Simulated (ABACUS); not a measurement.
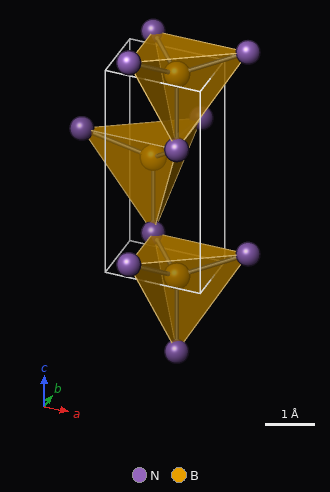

*The input geometry (polyhedral view of the cell of the calculation, seen slightly off an axis; polyhedra are completed across the faces of the cell).*

Single-point calculation at one volume of an equation of state, with input and output: BN (part 1 of 2)

System: BN (P6₃mc, 4 atoms in the cell).
Method: Kohn-Sham DFT of a periodic cell, PBE, PseudoDojo NC SR 0.4.1 PBE standard, no spin polarisation (ABACUS 3.10.1).

The structure derives from a Materials Project entry. It belongs to a series of runs on one base structure; here: volume scaled by 1.06.

Output
```
ABACUS v3.10.1

               Atomic-orbital Based Ab-initio Computation at UStc

 ------------------------------------------------------------------------------------

 READING GENERAL INFORMATION
                           global_out_dir = OUT.BN/
                           global_in_card = INPUT
                               pseudo_dir = ./
                              orbital_dir =
                                    DSIZE = 4
                                    GSIZE = 1

 READING UNITCELL INFORMATION
                                    ntype = 2
                  lattice constant (Bohr) = 1.88973
              lattice constant (Angstrom) = 1

 READING ATOM TYPE 1
                               atom label = N
                      L=0, number of zeta = 1
                      L=1, number of zeta = 1
                      L=2, number of zeta = 1
             number of atom for this type = 2

 READING ATOM TYPE 2
                               atom label = B
                      L=0, number of zeta = 1
                      L=1, number of zeta = 1
                      L=2, number of zeta = 1
             number of atom for this type = 2

                        TOTAL ATOM NUMBER = 4
DIRECT COORDINATES
    atom                   x                   y                   z     mag                  vx                  vy                  vz
taud_N1            0.3333333333        0.6666666667        0.1252760000  0.0000        0.0000000000        0.0000000000        0.0000000000
taud_N2            0.6666666667        0.3333333333        0.6252760000  0.0000        0.0000000000        0.0000000000        0.0000000000
taud_B1            0.3333333333        0.6666666667        0.4997240000  0.0000        0.0000000000        0.0000000000        0.0000000000
taud_B2            0.6666666667        0.3333333333        0.9997240000  0.0000        0.0000000000        0.0000000000        0.0000000000

                          Volume (Bohr^3) = 170.794
                             Volume (A^3) = 25.309

 Lattice vectors: (Cartesian coordinate: in unit of a_0)
             +2.60403                  +0                  +0
             -1.30201            +2.25516                  +0
                   +0                  +0            +4.30976
 Reciprocal vectors: (Cartesian coordinate: in unit of 2 pi/a_0)
             +0.38402           +0.221714                  -0
                   -0           +0.443428                  -0
                   +0                  -0           +0.232032
 The esolver type has been set to : ksdft_pw

                PAO radial cut off (Bohr) = 10

 Read in pseudopotential file is N.upf
                     pseudopotential type = NC
          exchange-correlation functional = PBE
                 nonlocal core correction = 1
                        valence electrons = 5
                                     lmax = 1
                           number of zeta = 2
                     number of projectors = 4
                           L of projector = 0
                           L of projector = 0
                           L of projector = 1
                           L of projector = 1
                PAO radial cut off (Bohr) = 10

 Read in pseudopotential file is B.upf
                     pseudopotential type = NC
          exchange-correlation functional = PBE
                 nonlocal core correction = 1
                        valence electrons = 3
                                     lmax = 1
                           number of zeta = 2
                     number of projectors = 4
                           L of projector = 0
                           L of projector = 0
                           L of projector = 1
                           L of projector = 1
     initial pseudo atomic orbital number = 16

 SETUP THE ELECTRONS NUMBER
             electron number of element N = 5
       total electron number of element N = 10
             electron number of element B = 3
       total electron number of element B = 6
            AUTOSET number of electrons:  = 16
                           occupied bands = 8
                                   NBANDS = 12
                                   NLOCAL = 36

 SETUP THE PLANE WAVE BASIS
 energy cutoff for charge/potential (unit:Ry) = 336
            fft grid for charge/potential = [ 30, 30, 48 ]
                        fft grid division = [ 1, 1, 1 ]
        big fft grid for charge/potential = [ 30, 30, 48 ]
                                     nbxx = 43200
                                     nrxx = 43200

 SETUP PLANE WAVES FOR CHARGE/POTENTIAL
                    number of plane waves = 17765
                         number of sticks = 559

 PARALLEL PW FOR CHARGE/POTENTIAL
     PROC   COLUMNS(POT)             PW
        1            559          17765
 --------------- sum -------------------
        1            559          17765
                            number of |g| = 912
                                  max |g| = 30.3557
                                  min |g| = 0

----------- Double Check Mixing Parameters Begin ------------
mixing_type: broyden
mixing_beta: 0.7
mixing_gg0: 1
mixing_gg0_min: 0.1
mixing_ndim: 8
----------- Double Check Mixing Parameters End ------------

 LATTICE VECTORS: (CARTESIAN COORDINATE: IN UNIT OF A0)
             +2.60403                  +0                  +0
             -1.30201            +2.25516                  +0
                   +0                  +0            +4.30976
                       right hand lattice = 1
                                   NORM_A = 2.60403
                                   NORM_B = 2.60403
                                   NORM_C = 4.30976
                           ALPHA (DEGREE) = 90
                           BETA  (DEGREE) = 90
                           GAMMA (DEGREE) = 120

 The lattice vectors have been changed (STRU_SIMPLE.cif)

(for optimal symmetric configuration:)
                             BRAVAIS TYPE = 4
                     BRAVAIS LATTICE NAME = 04. Hexagonal cell
                                    ibrav = 4
                                    IBRAV = 4
                                  BRAVAIS = HEXAGONAL CELL
                       LATTICE CONSTANT A = 2.60403
                                C/A RATIO = 1.65503
Original cell was already a primitive cell.
                        ROTATION MATRICES = 24
              PURE POINT GROUP OPERATIONS = 6
                   SPACE GROUP OPERATIONS = 12
                                       C2 = 0
                                       C3 = 2
                                       C4 = 0
                                       C6 = 0
                                       S1 = 3
                                       S3 = 0
                                       S4 = 0
                                       S6 = 0
                              POINT GROUP = C_3v
                                       C2 = 1
                                       C3 = 2
                                       C4 = 0
                                       C6 = 2
                                       S1 = 6
                                       S3 = 0
                                       S4 = 0
                                       S6 = 0
               POINT GROUP IN SPACE GROUP = C_6v

 SETUP K-POINTS
                                    nspin = 1
                   Input type of k points = Monkhorst-Pack(Gamma)
                                   nkstot = 864
                       right hand lattice = 1
(for reciprocal lattice: )
                             BRAVAIS TYPE = 4
                     BRAVAIS LATTICE NAME = 04. Hexagonal cell
                                    ibrav = 4
                       right hand lattice = 1
(for k-lattice: )
                             BRAVAIS TYPE = 4
                     BRAVAIS LATTICE NAME = 04. Hexagonal cell
                                    ibrav = 4
                       right hand lattice = 1
                        ROTATION MATRICES = 24
                               nkstot_ibz = 76
K-POINTS REDUCTION ACCORDING TO SYMMETRY
     IBZ    DIRECT_X    DIRECT_Y    DIRECT_Z  WEIGHT  ibz2bz
       1  0.00000000  0.00000000  0.00000000  0.0012       0
       2 -0.08333333  0.08333333  0.00000000  0.0069       1
       3 -0.16666667  0.16666667  0.00000000  0.0069       2
       4 -0.25000000  0.25000000  0.00000000  0.0069       3
       5 -0.33333333  0.33333333  0.00000000  0.0069       4
       6 -0.41666667  0.41666667  0.00000000  0.0069       5
       7  0.50000000  0.50000000  0.00000000  0.0035       6
       8 -0.08333333  0.16666667  0.00000000  0.0069      13
       9 -0.16666667  0.25000000  0.00000000  0.0139      14
      10 -0.25000000  0.33333333  0.00000000  0.0139      15
      11 -0.33333333  0.41666667  0.00000000  0.0139      16
      12  0.50000000  0.41666667  0.00000000  0.0139      17
      13 -0.16666667  0.33333333  0.00000000  0.0069      26
      14 -0.25000000  0.41666667  0.00000000  0.0139      27
      15  0.50000000  0.33333333  0.00000000  0.0139      28
      16  0.41666667  0.41666667  0.00000000  0.0069      29
      17  0.50000000  0.25000000  0.00000000  0.0069      39
      18  0.41666667  0.33333333  0.00000000  0.0139      40
      19  0.33333333  0.33333333  0.00000000  0.0023      52
      20  0.00000000  0.00000000  0.16666667  0.0023     144
      21 -0.08333333  0.08333333  0.16666667  0.0139     145
      22 -0.16666667  0.16666667  0.16666667  0.0139     146
      23 -0.25000000  0.25000000  0.16666667  0.0139     147
      24 -0.33333333  0.33333333  0.16666667  0.0139     148
      25 -0.41666667  0.41666667  0.16666667  0.0139     149
      26  0.50000000  0.50000000  0.16666667  0.0069     150
      27 -0.08333333  0.16666667  0.16666667  0.0139     157
      28 -0.16666667  0.25000000  0.16666667  0.0278     158
      29 -0.25000000  0.33333333  0.16666667  0.0278     159
      30 -0.33333333  0.41666667  0.16666667  0.0278     160
[... 46 further k points ...]

                               nkstot now = 76
[... K-POINTS DIRECT COORDINATES: 76 rows ...]

           k-point number in this process = 19
       minimum distributed K point number = 19
[... stars of the k points ...]

[... K-POINTS CARTESIAN COORDINATES: 19 rows ...]

[... K-POINTS DIRECT COORDINATES: 19 rows ...]

 SETUP PLANE WAVES FOR WAVE FUNCTIONS
     energy cutoff for wavefunc (unit:Ry) = 84
              fft grid for wave functions = [ 30, 30, 48 ]
                    number of plane waves = 3297
                         number of sticks = 187

 PARALLEL PW FOR WAVE FUNCTIONS
     PROC   COLUMNS(POT)             PW
        1            187           3297
 --------------- sum -------------------
        1            187           3297

 SETUP NONLOCAL PSEUDOPOTENTIALS IN PLANE WAVE BASIS
 N non-local projectors:
 projector 1 L=0
 projector 2 L=0
 projector 3 L=1
 projector 4 L=1
 B non-local projectors:
 projector 1 L=0
 projector 2 L=0
 projector 3 L=1
 projector 4 L=1
      TOTAL NUMBER OF NONLOCAL PROJECTORS = 32

 Init Non-Local PseudoPotential table :
 Init Non-Local-Pseudopotential done.

                                     npwx = 2237

 Make real space PAO into reciprocal space.
       max mesh points in Pseudopotential = 1001
     dq(describe PAO in reciprocal space) = 0.01
                                    max q = 1104

 number of pseudo atomic orbitals for N is 2
WARNING: norm of atomic wavefunction # 2 of atomic type N is 0.999999, renormalized

 number of pseudo atomic orbitals for B is 2
WARNING: norm of atomic wavefunction # 2 of atomic type B is 0.999877, renormalized

 -------------------------------------------
 SELF-CONSISTENT
 -------------------------------------------
                                 init_chg = atomic

 PW ALGORITHM --------------- ION=   1  ELEC=   1--------------------------------

 Density error is 0.406611256422
                          Error Threshold = 0.01
----------------------------------------------------------
     Energy           Rydberg                 eV
----------------------------------------------------------
 E_KohnSham     -53.4867959344       -727.7251924717
 E_Harris       -51.3750459055       -698.9933593263
 E_Fermi        1.0539166711         14.3392719438
----------------------------------------------------------

 PW ALGORITHM --------------- ION=   1  ELEC=   2--------------------------------

 Density error is 0.116106986666
                          Error Threshold = 0.00254132035264
----------------------------------------------------------
     Energy           Rydberg                 eV
```

Timing: the PBE equation of state behind this (4 atoms in its input) needed 5.7 s of wall time on 4 MPI ranks of Intel Xeon 6975P-C (Granite Rapids). The command was `OMP_NUM_THREADS=1 mpirun -np 4 abacus > log`. The host was shared with other jobs.
